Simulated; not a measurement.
# Calculations on Al4BN4

Part 1: Relaxation

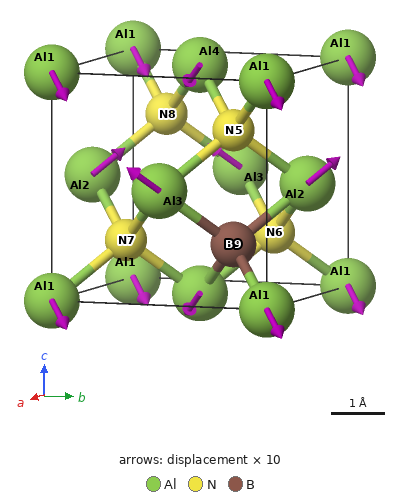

This is a relaxation of a defect cell of composition Al$_{4}$BN$_{4}$. The starting structure is drawn; purple arrows show the displacements, magnified 10 times.

Style: ball-and-stick. Shown: the cell of the calculation, slightly off an axis.

Case: B interstitial, charge +0, atoms relaxed at the host's cell.

Method: DFT PBE, scalar-relativistic, plane waves, PAW.

The input:
```yaml
crystal:
  lattice:
    - [0.0, -4.4031742003, 0.0]
    - [0.0, 0.0, -4.4031742003]
    - [4.4031742003, 0.0, 0.0]
  atoms:
    - { symbol: Al, position: [0.0, 0.0, 0.0], spin: 0.125 }
    - { symbol: Al, position: [0.5, 0.0, 0.5], spin: 0.125 }
    - { symbol: Al, position: [0.0, 0.5, 0.5], spin: 0.125 }
    - { symbol: Al, position: [0.5, 0.5, 0.0], spin: 0.125 }
    - { symbol: "N", position: [0.75, 0.75, 0.75], spin: 0.125 }
    - { symbol: "N", position: [0.25, 0.75, 0.25], spin: 0.125 }
    - { symbol: "N", position: [0.75, 0.25, 0.25], spin: 0.125 }
    - { symbol: "N", position: [0.25, 0.25, 0.75] }
    - { symbol: B, position: [0.75, 0.75, 0.25], spin: 0.125 }
  host:
    lattice:
      - [0.0, 2.2015871002, 2.2015871002]
      - [2.2015871002, 0.0, 2.2015871002]
      - [2.2015871002, 2.2015871002, 0.0]
    atoms:
      - { symbol: Al, position: [0.0, 0.0, 0.0] }
      - { symbol: "N", position: [0.75, 0.75, 0.75] }
basis:
  ecutwfc: 420
  xc_grid: 2
kpoints:
  mp_grid: { grid: [3, 3, 3], shift: [0.0, 0.0, 0.0] }
hamiltonian:
  xc: pbe
scf:
  occupations: { method: gaussian, width: 0.01 }
output:
  forces: true
  stress: false
  eigenvalues: true
  populations: true
  charged_corrections:
    defect_position: [0.75, 0.75, 0.25]
    epsilon: [[8.6591, 0.0, 0.0], [0.0, 8.6591, 0.0], [0.0, 0.0, 8.6591]]
  write_density: true
  write_potential: true
  elf: true
  volumetric_format: npy
magnetization:
  spin_polarized: true
relax:
  adjacent_minimum: "off"
  f_tol: 0.025
  max_steps: 45
```

Run as
```bash
dft run input.yaml --threads 4 --pin off --max-ram 10240MiB --backend cpu --events-out ev --progress --plain --runs-dir out
```

### Which element moves most?

Aluminium: up to 0.085 Å, against 0.000 Å for nitrogen.

### Describe the change and its energy.

The largest moves, 0.085 Å, are those of Al1, Al2, Al3 and Al4. Al3 goes along [1 −1 1]. N and B stay in place. The lattice vectors keep their values. Near-neighbour distances that change, for instance: Al1–B9 1.907 → 1.992 Å, Al1–N8 1.907 → 1.821 Å, Al1–N5 1.907 → 1.937 Å. Bond angles that change, for instance: Al1–N5–Al4 109.5° → 114.2°, N5–Al4–N6 109.5° → 107.0°, N5–Al4–B9 70.5° → 68.2°. Over 5 accepted moves (6 points after the start) the energy falls by 0.521 eV per cell of the calculation. The largest force component goes from 1.9 to 0.0028 eV/Å. 1 step only repeated the SCF at the same geometry.

Limits of the set-up: the k-point mesh is coarse for a cell with partly filled bands; the periodic images lie only 4.4 Å apart, so the values are limited by the cell's size.

Part 2: Relaxation

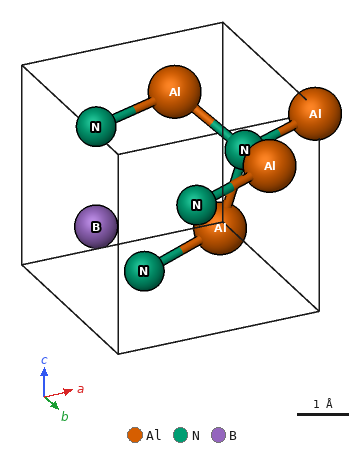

Starting structure of a defect cell of composition Al4BN4 (cell charge +2). A ball-and-stick model of the cell of the calculation, reduced to other axes, seen from a free direction. Lengths and directions refer to the drawn axes.

Case: B interstitial, charge +2, atoms relaxed at the host's cell.

Level of theory: DFT PBE, scalar-relativistic, plane waves, PAW.

The input:
```yaml
crystal:
  lattice:
    - [0.0, -4.4031742003, 0.0]
    - [0.0, 0.0, -4.4031742003]
    - [4.4031742003, 0.0, 0.0]
  atoms:
    - { symbol: Al, position: [0.0138124517, 0.0138124517, -0.0138124517], spin: 0.125 }
    - { symbol: Al, position: [0.4861875483, 0.0138124517, 0.5138124517], spin: 0.125 }
    - { symbol: Al, position: [0.0138124517, 0.4861875483, 0.5138124517], spin: 0.125 }
    - { symbol: Al, position: [0.4861875483, 0.4861875483, -0.0138124517], spin: 0.125 }
    - { symbol: "N", position: [0.75, 0.75, 0.75], spin: 0.125 }
    - { symbol: "N", position: [0.25, 0.75, 0.25], spin: 0.125 }
    - { symbol: "N", position: [0.75, 0.25, 0.25], spin: 0.125 }
    - { symbol: "N", position: [0.25, 0.25, 0.75] }
    - { symbol: B, position: [0.75, 0.75, 0.25], spin: 0.125 }
  host:
    lattice:
      - [0.0, 2.2015871002, 2.2015871002]
      - [2.2015871002, 0.0, 2.2015871002]
      - [2.2015871002, 2.2015871002, 0.0]
    atoms:
      - { symbol: Al, position: [0.0, 0.0, 0.0] }
      - { symbol: "N", position: [0.75, 0.75, 0.75] }
total_charge: 2
basis:
  ecutwfc: 420
  xc_grid: 2
kpoints:
  mp_grid: { grid: [3, 3, 3], shift: [0.0, 0.0, 0.0] }
hamiltonian:
  xc: pbe
scf:
  occupations: { method: gaussian, width: 0.01 }
output:
  forces: true
  stress: false
  eigenvalues: true
  populations: true
  charged_corrections:
    defect_position: [0.75, 0.75, 0.25]
    epsilon: [[8.6591, 0.0, 0.0], [0.0, 8.6591, 0.0], [0.0, 0.0, 8.6591]]
  write_density: true
  write_potential: true
  elf: true
  volumetric_format: npy
magnetization:
  spin_polarized: true
relax:
  adjacent_minimum: "off"
  f_tol: 0.025
  max_steps: 45
```

Run as
```bash
dft run input.yaml --threads 4 --pin off --max-ram 10240MiB --backend cpu --events-out ev --progress --plain --runs-dir out
```

Q: Predict the outcome.

A: The largest moves, 0.043 Å, are those of Al1, Al2, Al3 and Al4. Al1 goes along [−1 −1 −1]. N and B stay in place. The cell stays as it was. Near-neighbour distances that change, for instance: Al1–B9 2.012 → 2.055 Å, Al1–N8 1.801 → 1.759 Å, Al1–N5 1.944 → 1.961 Å. Among the angles between lasting bonds that change: Al1–N6–Al3 115.3° → 117.6°. The energy falls by 0.187 eV per cell of the calculation in 2 accepted moves (3 points after the start). The largest force component goes from 1.3 to 0.016 eV/Å. 1 step only repeated the SCF at the same geometry.

Limits of the set-up: the k-point mesh is coarse for a cell with partly filled bands; the periodic images lie only 4.4 Å apart, so the values are limited by the cell's size; the cell is charged, on a uniform background, and energies carry no finite-size correction.

Part 3: Defect

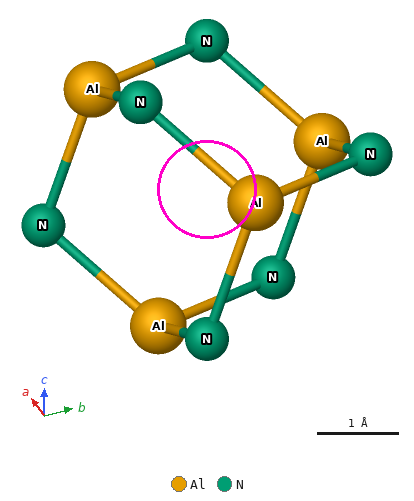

Perfect AlN. A ball-and-stick model of the atoms within 3.2 Å of one point, seen from a free direction.

These are results of an electronic-structure code, DFT PBE, scalar-relativistic, plane waves, PAW, not measurements. (plane-wave cutoff 420 eV; k-point mesh 3 × 3 × 3; occupations gaussian; smearing width 0.01 eV; collinear spin) The cell is small and the k-mesh coarse, so the numbers are rough. A uniform background neutralises the charged cell. The axes drawn are those of the host's conventional cell.

An extra boron atom is put between the host's atoms (an interstitial) at the ringed place, in charge state +2. The supercell has 8 sites, and the atoms are relaxed at the host's cell.

### Predict the relaxed surroundings of the defect.

The B atom starts with 4 Al at 1.91 Å, 6 N at 2.20 Å around its place and ends with 4 Al at 2.05 Å, 6 N at 2.20 Å. Of the host's atoms, an aluminium atom moves furthest from its site, by 0.15 Å.

The relaxed defect, seen from the same direction:

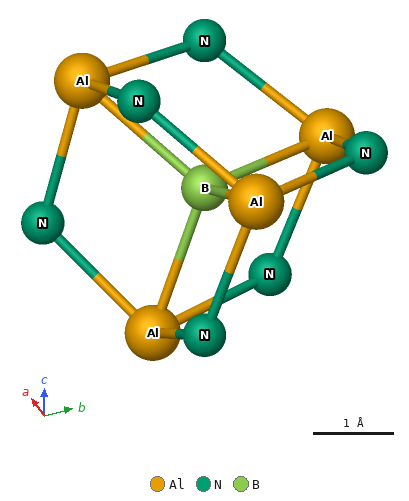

Wall-clock times, where recorded: PBE single point (8 atoms), 0.52 s on 4 threads of Arm Neoverse V1; PBE relaxation (2 runs, 9 atoms), 2.2 to 3.9 s each on 4 threads of Intel Xeon 6975P-C (Granite Rapids). Each time covers all that its run computed. The machines were shared, so the times are rough. The program was a development build.
